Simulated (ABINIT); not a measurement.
FeO: geometry relaxation (part 3 of 3)

FeO (Fm-3m, 2 atoms in the cell); Kohn-Sham DFT of a periodic cell, PBEsol, PseudoDojo NC SR PBEsol v0.4 stringent, spin-polarised (ABINIT 10.8.3); cutoff 1605.47 eV, 8×8×8 k-mesh, fermi-dirac of 0.05 eV, collinear spins. The structure derives from an entry of the Crystallography Open Database.

Geometry of the input (Å; fractional positions):
```
0.0000  2.1554  2.1554
2.1554  0.0000  2.1554
2.1554  2.1554  0.0000
Fe 0.0000  0.0000  0.0000
O  0.5000  0.5000  0.5000
```

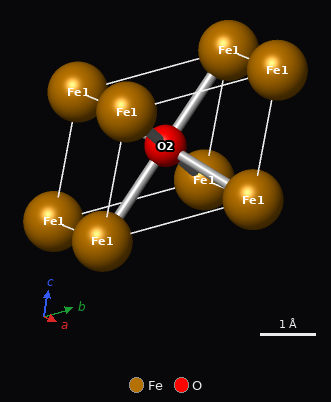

Fig. 1: The geometry at step 2 of the log (ball-and-stick view of the cell of the calculation, seen slightly off an axis; atoms are numbered from 1 in the order of the input).

### The program's output, continued
```
 ------------------------------------------------------------------------------------------------------------
  Sum:                12.030332     8.144327     20.174658     3.886005
 Total magnetization (from the atomic spheres):                3.886005
 Total magnetization (exact up - dn):                          3.999780

---OUTPUT-----------------------------------------------------------------------

 Cartesian coordinates (xcart) [bohr]
  0.00000000000000E+00  0.00000000000000E+00  0.00000000000000E+00
  4.00792877645516E+00  4.00792877645516E+00  4.00792877645516E+00
 Reduced coordinates (xred)
  0.00000000000000E+00  0.00000000000000E+00  0.00000000000000E+00
  5.00000000000000E-01  5.00000000000000E-01  5.00000000000000E-01
 Cartesian forces (fcart) [Ha/bohr]; max,rms= 0.00000E+00 0.00000E+00 (free atoms)
 -0.00000000000000E+00 -0.00000000000000E+00 -0.00000000000000E+00
 -0.00000000000000E+00 -0.00000000000000E+00 -0.00000000000000E+00
 Gradient of E wrt nuclear positions in reduced coordinates (gred)
  0.00000000000000E+00  0.00000000000000E+00  0.00000000000000E+00
  0.00000000000000E+00  0.00000000000000E+00  0.00000000000000E+00
 Scale of Primitive Cell (acell) [bohr]
  5.66806723268830E+00  5.66806723268830E+00  5.66806723268830E+00
 Real space primitive translations (rprimd) [bohr]
  0.00000000000000E+00  4.00792877645516E+00  4.00792877645516E+00
  4.00792877645516E+00  0.00000000000000E+00  4.00792877645516E+00
  4.00792877645516E+00  4.00792877645516E+00  0.00000000000000E+00
 Unitary Cell Volume (ucvol) [Bohr^3]=  1.28762672308494E+02
 Angles (23,13,12)= [degrees]
  6.00000000000000E+01  6.00000000000000E+01  6.00000000000000E+01
 Lengths [Bohr]
  5.66806723268830E+00  5.66806723268830E+00  5.66806723268830E+00
 Stress tensor in cartesian coordinates (strten) [Ha/bohr^3]
  3.40663470405067E-07  0.00000000000000E+00  0.00000000000000E+00
  0.00000000000000E+00  3.40663470408537E-07  0.00000000000000E+00
  0.00000000000000E+00  0.00000000000000E+00  3.40663470412006E-07
 Total energy (etotal) [Ha]= -1.43000742748796E+02

 Difference of energy with previous step (new-old):
           Absolute (Ha)=-1.18002E-06
           Relative     =-8.25186E-09

--- Iteration: ( 5/50) Internal Cycle: (1/1)
--------------------------------------------------------------------------------

---SELF-CONSISTENT-FIELD CONVERGENCE--------------------------------------------

--- !BeginCycle
iteration_state: {dtset: 1, itime: 5, icycle: 1, }
solver: {iscf: 7, nstep: 80, nline: 4, wfoptalg: 0, }
tolerances: {tolvrs: 1.00E-12, }
...

     iter   Etot(hartree)      deltaE(h)  residm     vres2   difmagsph maxmagsph
 ETOT  1  -143.00074254260    -1.430E+02 1.992E-06 4.288E-03 3.537E+00 3.537E+00
 ETOT  2  -143.00074214622     3.964E-07 1.616E-10 1.158E-02 4.553E-04 3.537E+00
 ETOT  3  -143.00074273547    -5.893E-07 2.043E-08 2.676E-04 3.271E-04 3.537E+00
 ETOT  4  -143.00074274967    -1.419E-08 3.741E-10 7.553E-06 4.694E-05 3.537E+00
 ETOT  5  -143.00074275014    -4.738E-10 2.940E-11 1.691E-07 7.172E-06 3.537E+00
 ETOT  6  -143.00074275016    -2.032E-11 3.794E-13 4.562E-09 8.458E-07 3.537E+00
 ETOT  7  -143.00074275017    -7.617E-12 3.651E-14 7.958E-11 6.399E-07 3.537E+00
 ETOT  8  -143.00074275017     3.752E-12 2.301E-15 3.117E-12 2.988E-07 3.537E+00
 ETOT  9  -143.00074275016     1.705E-12 8.606E-17 1.230E-13 2.035E-08 3.537E+00

 At SCF step    9       vres2   =  1.23E-13 < tolvrs=  1.00E-12 =>converged.

 Cartesian components of stress tensor (hartree/bohr^3)
  sigma(1 1)= -1.24067995E-10  sigma(3 2)=  0.00000000E+00
  sigma(2 2)= -1.24067992E-10  sigma(3 1)=  0.00000000E+00
  sigma(3 3)= -1.24067985E-10  sigma(2 1)=  0.00000000E+00

--- !ResultsGS
iteration_state: {dtset: 1, itime: 5, icycle: 1, }
comment   : Summary of ground state results
lattice_vectors:
- [  0.0000000,   4.0078648,   4.0078648, ]
- [  4.0078648,   0.0000000,   4.0078648, ]
- [  4.0078648,   4.0078648,   0.0000000, ]
lattice_lengths: [   5.66798,    5.66798,    5.66798, ]
lattice_angles: [ 60.000,  60.000,  60.000, ] # degrees, (23, 13, 12)
lattice_volume:   1.2875650E+02
convergence: {deltae:  1.705E-12, res2:  1.230E-13, residm:  8.606E-17, diffor: null, }
etotal    :  -1.43000743E+02
entropy   :   0.00000000E+00
fermie    :   4.04249058E-01
cartesian_stress_tensor: # hartree/bohr^3
- [ -1.24067995E-10,   0.00000000E+00,   0.00000000E+00, ]
- [  0.00000000E+00,  -1.24067992E-10,   0.00000000E+00, ]
- [  0.00000000E+00,   0.00000000E+00,  -1.24067985E-10, ]
pressure_GPa:   3.6502E-06
xred      :
- [  0.0000E+00,   0.0000E+00,   0.0000E+00, Fe]
- [  5.0000E-01,   5.0000E-01,   5.0000E-01,  O]
cartesian_forces: # hartree/bohr
- [ -0.00000000E+00,  -0.00000000E+00,  -0.00000000E+00, ]
- [ -0.00000000E+00,  -0.00000000E+00,  -0.00000000E+00, ]
force_length_stats: {min:   0.00000000E+00, max:   0.00000000E+00, mean:   0.00000000E+00, }
...

 Integrated electronic and magnetization densities in atomic spheres:
 ------------------------------------------------------------------------------------------------------------
 Radius=ratsph(iatom), smearing ratsm=  0.0000. Diff(up-dn)=approximate z local magnetic moment.
    Atom    Radius    up_density   dn_density  Total(up+dn)  Diff(up-dn)
    1 Fe   2.00000     8.732832     5.196104     13.928936     3.536728
    2  O   2.00000     3.297466     2.948198      6.245664     0.349268
 ------------------------------------------------------------------------------------------------------------
  Sum:                12.030298     8.144302     20.174600     3.885996
 Total magnetization (from the atomic spheres):                3.885996
 Total magnetization (exact up - dn):                          3.999778

---OUTPUT-----------------------------------------------------------------------

 Cartesian coordinates (xcart) [bohr]
  0.00000000000000E+00  0.00000000000000E+00  0.00000000000000E+00
  4.00786476092332E+00  4.00786476092332E+00  4.00786476092332E+00
 Reduced coordinates (xred)
  0.00000000000000E+00  0.00000000000000E+00  0.00000000000000E+00
  5.00000000000000E-01  5.00000000000000E-01  5.00000000000000E-01
 Cartesian forces (fcart) [Ha/bohr]; max,rms= 0.00000E+00 0.00000E+00 (free atoms)
 -0.00000000000000E+00 -0.00000000000000E+00 -0.00000000000000E+00
 -0.00000000000000E+00 -0.00000000000000E+00 -0.00000000000000E+00
 Gradient of E wrt nuclear positions in reduced coordinates (gred)
  0.00000000000000E+00  0.00000000000000E+00  0.00000000000000E+00
  0.00000000000000E+00  0.00000000000000E+00  0.00000000000000E+00
 Scale of Primitive Cell (acell) [bohr]
  5.66797670105497E+00  5.66797670105497E+00  5.66797670105497E+00
 Real space primitive translations (rprimd) [bohr]
  0.00000000000000E+00  4.00786476092332E+00  4.00786476092332E+00
  4.00786476092332E+00  0.00000000000000E+00  4.00786476092332E+00
  4.00786476092332E+00  4.00786476092332E+00  0.00000000000000E+00
 Unitary Cell Volume (ucvol) [Bohr^3]=  1.28756502528725E+02
 Angles (23,13,12)= [degrees]
  6.00000000000000E+01  6.00000000000000E+01  6.00000000000000E+01
 Lengths [Bohr]
  5.66797670105497E+00  5.66797670105497E+00  5.66797670105497E+00
 Stress tensor in cartesian coordinates (strten) [Ha/bohr^3]
 -1.24067995460608E-10  0.00000000000000E+00  0.00000000000000E+00
  0.00000000000000E+00 -1.24067991991161E-10  0.00000000000000E+00
  0.00000000000000E+00  0.00000000000000E+00 -1.24067985052267E-10
 Total energy (etotal) [Ha]= -1.43000742750164E+02

 Difference of energy with previous step (new-old):
           Absolute (Ha)=-1.36836E-09
           Relative     =-9.56892E-12

 At Broyd/MD step   5, gradients are converged :
  max grad (force/stress) = 1.2407E-08 < tolmxf= 2.0000E-05 ha/bohr (free atoms)

================================================================================

 ----iterations are completed or convergence reached----

 Mean square residual over all n,k,spin=   54.221E-19; max=  86.058E-18
 reduced coordinates (array xred) for    2 atoms
       0.000000000000      0.000000000000      0.000000000000
       0.500000000000      0.500000000000      0.500000000000
 rms dE/dt=  0.0000E+00; max dE/dt=  0.0000E+00; dE/dt below (all hartree)
    1       0.000000000000      0.000000000000      0.000000000000
    2       0.000000000000      0.000000000000      0.000000000000

 cartesian coordinates (angstrom) at end:
    1      0.00000000000000     0.00000000000000     0.00000000000000
    2      2.12087069442300     2.12087069442300     2.12087069442300

 cartesian forces (hartree/bohr) at end:
    1     -0.00000000000000    -0.00000000000000    -0.00000000000000
    2     -0.00000000000000    -0.00000000000000    -0.00000000000000
 frms,max,avg= 0.0000000E+00 0.0000000E+00   0.000E+00  0.000E+00  0.000E+00 h/b

 cartesian forces (eV/Angstrom) at end:
    1     -0.00000000000000    -0.00000000000000    -0.00000000000000
    2     -0.00000000000000    -0.00000000000000    -0.00000000000000
 frms,max,avg= 0.0000000E+00 0.0000000E+00   0.000E+00  0.000E+00  0.000E+00 e/A
 length scales=  5.667976701055  5.667976701055  5.667976701055 bohr
              =  2.999364100093  2.999364100093  2.999364100093 angstroms
 Fermi (or HOMO) energy (hartree) =   0.40425   Average Vxc (hartree)=  -0.48356
 Magnetization (Bohr magneton)=  3.99977796E+00
 Total spin up =  1.29998890E+01   Total spin down =  9.00011102E+00
 Eigenvalues (hartree) for nkpt=  29  k points, SPIN UP:
 kpt#   1, nband= 16, wtk=  0.00195, kpt=  0.0000  0.0000  0.0000 (reduced coord)
  -2.88988   -1.64763   -1.64763   -1.64763   -0.37366    0.25226    0.25226    0.25226
   0.25608    0.25608    0.25608    0.26491    0.26491    0.41121    0.96070    1.03466
      occupation numbers for kpt#   1
   1.00000    1.00000    1.00000    1.00000    1.00000    1.00000    1.00000    1.00000
   1.00000    1.00000    1.00000    1.00000    1.00000    0.02210    0.00000    0.00000
 prteigrs : prtvol=0 or 1, do not print more k-points.

 Eigenvalues (hartree) for nkpt=  29  k points, SPIN DOWN:
 kpt#   1, nband= 16, wtk=  0.00195, kpt=  0.0000  0.0000  0.0000 (reduced coord)
  -2.73842   -1.49678   -1.49678   -1.49678   -0.35251    0.27511    0.27511    0.27511
   0.37407    0.37407    0.37407    0.40835    0.40835    0.44030    0.96248    1.07279
      occupation numbers for kpt#   1
   1.00000    1.00000    1.00000    1.00000    1.00000    1.00000    1.00000    1.00000
   1.00000    1.00000    1.00000    0.09672    0.09672    0.00000    0.00000    0.00000
 prteigrs : prtvol=0 or 1, do not print more k-points.

--- !EnergyTerms
iteration_state     : {dtset: 1, itime: 5, icycle: 1, }
comment             : Components of total free energy in Hartree
kinetic             :  7.25249568598006E+01
hartree             :  3.76768334579355E+01
xc                  : -2.22386676417413E+01
Ewald energy        : -9.65606708230915E+01
psp_core            :  3.54198960134480E+00
local_psp           : -1.25982401157439E+02
non_local_psp       : -1.19623277619561E+01
internal            : -1.43000287465147E+02
'-kT*entropy'       : -4.55285016665251E-04
total_energy        : -1.43000742750164E+02
total_energy_eV     : -3.89124844443688E+03
band_energy         : -1.28008706910415E+01
...

 Cartesian components of stress tensor (hartree/bohr^3)
  sigma(1 1)= -1.24067995E-10  sigma(3 2)=  0.00000000E+00
  sigma(2 2)= -1.24067992E-10  sigma(3 1)=  0.00000000E+00
  sigma(3 3)= -1.24067985E-10  sigma(2 1)=  0.00000000E+00

-Cartesian components of stress tensor (GPa)         [Pressure=  3.6502E-06 GPa]
- sigma(1 1)= -3.65020645E-06  sigma(3 2)=  0.00000000E+00
- sigma(2 2)= -3.65020635E-06  sigma(3 1)=  0.00000000E+00
- sigma(3 3)= -3.65020614E-06  sigma(2 1)=  0.00000000E+00

== END DATASET(S) ==============================================================
================================================================================

 -outvars: echo values of variables after computation  --------
            acell      5.6679767011E+00  5.6679767011E+00  5.6679767011E+00 Bohr
           etotal     -1.4300074275E+02
            fcart     -0.0000000000E+00 -0.0000000000E+00 -0.0000000000E+00
                      -0.0000000000E+00 -0.0000000000E+00 -0.0000000000E+00
            rprim      0.0000000000E+00  7.0710678119E-01  7.0710678119E-01
                       7.0710678119E-01  0.0000000000E+00  7.0710678119E-01
                       7.0710678119E-01  7.0710678119E-01  0.0000000000E+00
           strten     -1.2406799546E-10 -1.2406799199E-10 -1.2406798505E-10
                       0.0000000000E+00  0.0000000000E+00  0.0000000000E+00
           xangst      0.0000000000E+00  0.0000000000E+00  0.0000000000E+00
                       2.1208706944E+00  2.1208706944E+00  2.1208706944E+00
             xred      0.0000000000E+00  0.0000000000E+00  0.0000000000E+00
                       5.0000000000E-01  5.0000000000E-01  5.0000000000E-01
 Calculation completed.
```

### Trajectory as extended XYZ (Å, eV, eV/Å), 5 frames, from step=0 to step=4
```
2
Lattice="0.0000 2.1554 2.1554 2.1554 0.0000 2.1554 2.1554 2.1554 0.0000" Properties=species:S:1:pos:R:3:forces:R:3 step=0 energy=-3891.22048
Fe    0.0000    0.0000    0.0000    0.0000   0.0000   0.0000
O     2.1554    2.1554    2.1554    0.0000   0.0000   0.0000
2
Lattice="0.0000 2.1355 2.1355 2.1355 0.0000 2.1355 2.1355 2.1355 0.0000" Properties=species:S:1:pos:R:3:forces:R:3 step=1 energy=-3891.24322
Fe    0.0000    0.0000    0.0000    0.0000   0.0000   0.0000
O     2.1355    2.1355    2.1355    0.0000   0.0000   0.0000
2
Lattice="0.0000 2.1197 2.1197 2.1197 0.0000 2.1197 2.1197 2.1197 0.0000" Properties=species:S:1:pos:R:3:forces:R:3 step=2 energy=-3891.24841
Fe    0.0000    0.0000    0.0000    0.0000   0.0000   0.0000
O     2.1197    2.1197    2.1197    0.0000   0.0000   0.0000
2
Lattice="0.0000 2.1209 2.1209 2.1209 0.0000 2.1209 2.1209 2.1209 0.0000" Properties=species:S:1:pos:R:3:forces:R:3 step=3 energy=-3891.24844
Fe    0.0000    0.0000    0.0000    0.0000   0.0000   0.0000
O     2.1209    2.1209    2.1209    0.0000   0.0000   0.0000
2
Lattice="0.0000 2.1209 2.1209 2.1209 0.0000 2.1209 2.1209 2.1209 0.0000" Properties=species:S:1:pos:R:3:forces:R:3 step=4 energy=-3891.24844
Fe    0.0000    0.0000    0.0000    0.0000   0.0000   0.0000
O     2.1209    2.1209    2.1209    0.0000   0.0000   0.0000
```

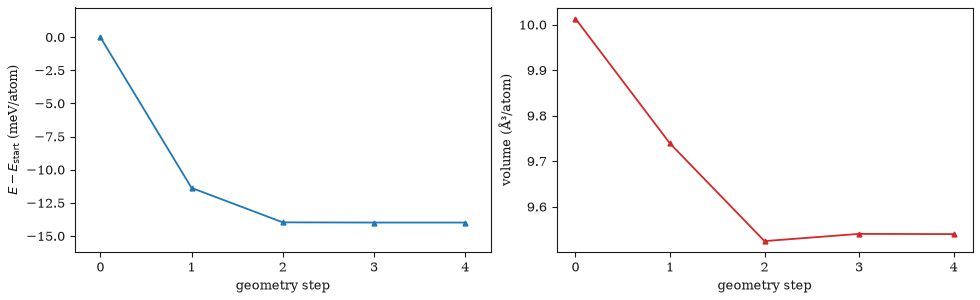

Fig. 2: Progress of the relaxation, step by step (steps are counted from 0).

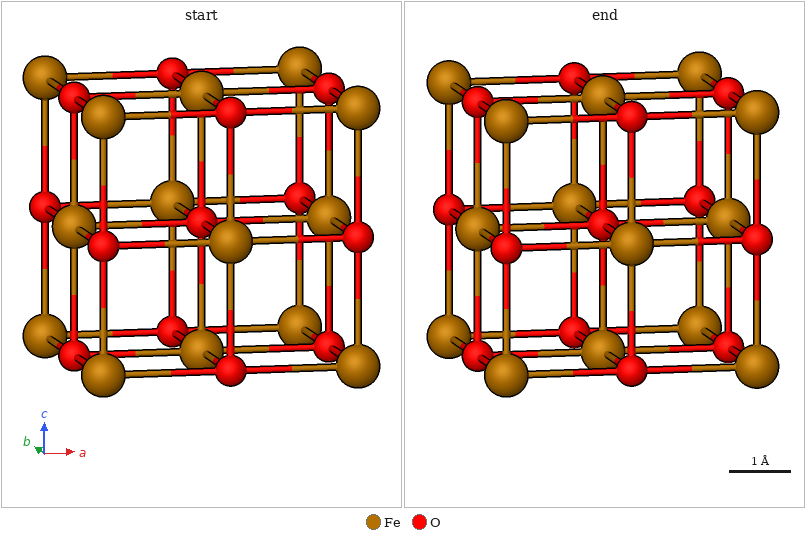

Fig. 3: Before (left) and after (right) the relaxation, at one scale (ball-and-stick view of the cell 4 times as large as that of the calculation, set on its symmetry axes, seen slightly off an axis). The atoms keep their places relative to the cell (all moves are under 0.005 Å). The volume changes by −4.7 %, with a = b = c 4.311 → 4.242 Å (−1.6 %). Distances before and after: Fe1–O2 2.155 → 2.121 Å. The space group stays Fm-3m (No. 225). After 4 geometry steps the energy has fallen by 14.0 meV per atom. All forces vanish by symmetry, so only the cell relaxes. (Atoms are counted from 1 in the order of the input.)

Command: `mpirun --bind-to none -np 4 abinit run.abi > log 2>&1`.
